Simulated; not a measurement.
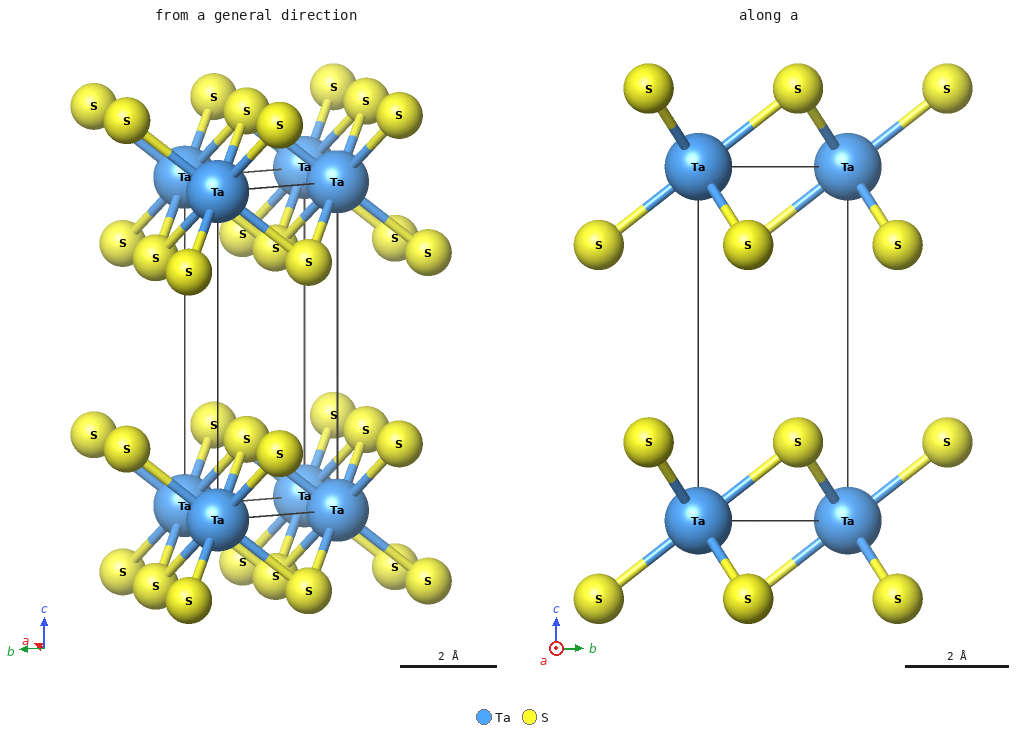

Ball-and-stick representation of a periodic structure, projected from a general direction and along the a axis. Atoms at the boundary of the conventional unit cell (the box) are drawn once for each face, edge or corner they touch. Some neighbours outside the box are added.

Cell parameters: a = 3.379 Å, b = 3.379 Å, c = 6.933 Å, α = 90.00°, β = 90.00°, γ = 120.00°.

The composition is TaS2.

### Which of the 230 space groups is it?

P-3m1 (No. 164), with Ta on 1a and S on 2d.

### Name the structure type.

Cadmium iodide (CdI₂, 1T) type.

### What is the coordination of Ta?

Six S in an octahedral arrangement at about 2.5 Å. Some metal-metal contacts may not be counted.

### What does the coordination shell of S look like?

Each S has three Ta in a trigonal pyramidal arrangement at about 2.5 Å.

### In how many dimensions do the bonds extend?

The contacts within bonding distance build TaS2 layers parallel to (001).

Its origin is a structure based on an entry of the Crystallography Open Database. It was relaxed at fixed volume with the program, DFT PBE, spin-orbit coupling, plane waves, PAW.

Time and hardware: the PBE fixed-volume relaxation with spin-orbit coupling behind this (3 atoms in its input) took 86 s (wall time) on 4 threads of Arm Neoverse V1, with a peak memory of 0.84 GiB. The host was shared with other jobs. The program was a development build.
